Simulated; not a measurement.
HfS$_{2}$ (charge −1): single-point calculation

- system: HfS$_{2}$ (slab, 6 atoms in the cell, total charge −1)
- method: DFT PBEsol, scalar-relativistic, plane waves, PAW

The structure derives from a Materials Project entry. It belongs to a series of runs on one base structure; here: total charge: -1.

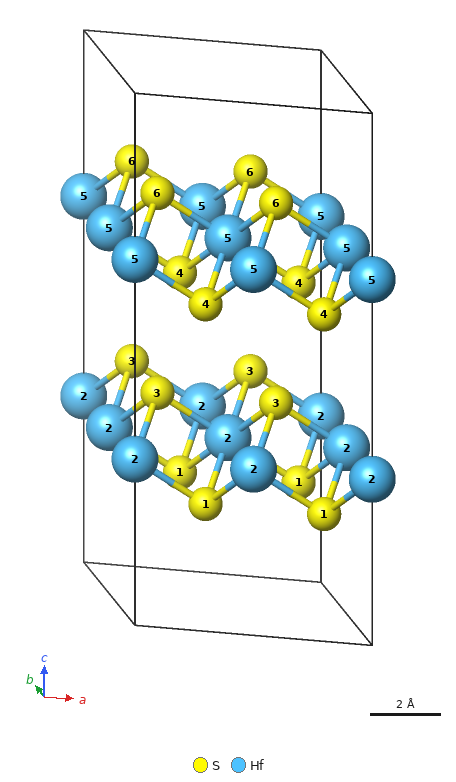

The structure as given in the input (ball-and-stick view of the 2 × 2 repeat of the cell, with the vacuum cut short, seen slightly off an axis; atoms are numbered from 1 in the order of the input). Near neighbours in the crystal (not all of them lie inside the picture): S has 3 Hf at 2.53 Å; Hf has 6 S at 2.53 Å.

### Input file
```yaml
crystal:
  lattice:
    - [3.5922573106, 0.0, 0.0]
    - [-1.7961286553, 3.1109860879, 0.0]
    - [0.0, 0.0, 23.8457290872]
  atoms:
    - { symbol: S, position: [0.6666666667, 0.3333333333, 0.3145217314] }
    - { symbol: Hf, position: [0.0, 0.0, 0.3753167852] }
    - { symbol: S, position: [0.3333333333, 0.6666666667, 0.436111839] }
    - { symbol: S, position: [0.6666666667, 0.3333333333, 0.563888161] }
    - { symbol: Hf, position: [0.0, 0.0, 0.6246832148] }
    - { symbol: S, position: [0.3333333333, 0.6666666667, 0.6854782686] }
total_charge: -1
basis:
  ecutwfc: 420
kpoints:
  mp_grid: { grid: [9, 9, 1] }
hamiltonian:
  xc: pbesol
scf:
  occupations: { method: gaussian, width: 0.05 }
  max_iter: 97
output:
  forces: true
  stress: true
  eigenvalues: true
efield:
  axis: 3
  dipole_correction: true
  ramp_width: 0.04
```

Machine: 1 thread of Arm Neoverse V2, 24 GiB of memory available, shared host.

Run as:
```bash
dft run input.yaml --threads 1 --pin off --max-ram 2560MiB --backend cpu --events-out ev --progress --plain --runs-dir out
```

### What the program printed
```
Error: efield: with total_charge ≠ 0 without external_charges — the saw-weighted dipole of a charged cell depends on the ramp position (the isolated-slab reference a dipole correction restores does not exist for a charged slab), so the field energy is ill-defined under the jellium convention; neutralise the cell or drop the efield: block, which crystal.periodic lets a charged slab do
```

### What the run reported

| quantity | value |
| --- | --- |
| outcome | refused by the program |

The program refused the input: “efield: with total_charge ≠ 0 without external_charges — the saw-weighted dipole of a charged cell depends on the ramp position (the isolated-slab reference a dipole correction restores does not exist for a charged slab), so the field energy is ill-defined under the jellium convention …”

Cost: the PBEsol single point behind this (6 atoms in its input) lasted 0.02 s of wall time on one thread of Arm Neoverse V2. The machine was shared, so the time is rough. The program was a development build.
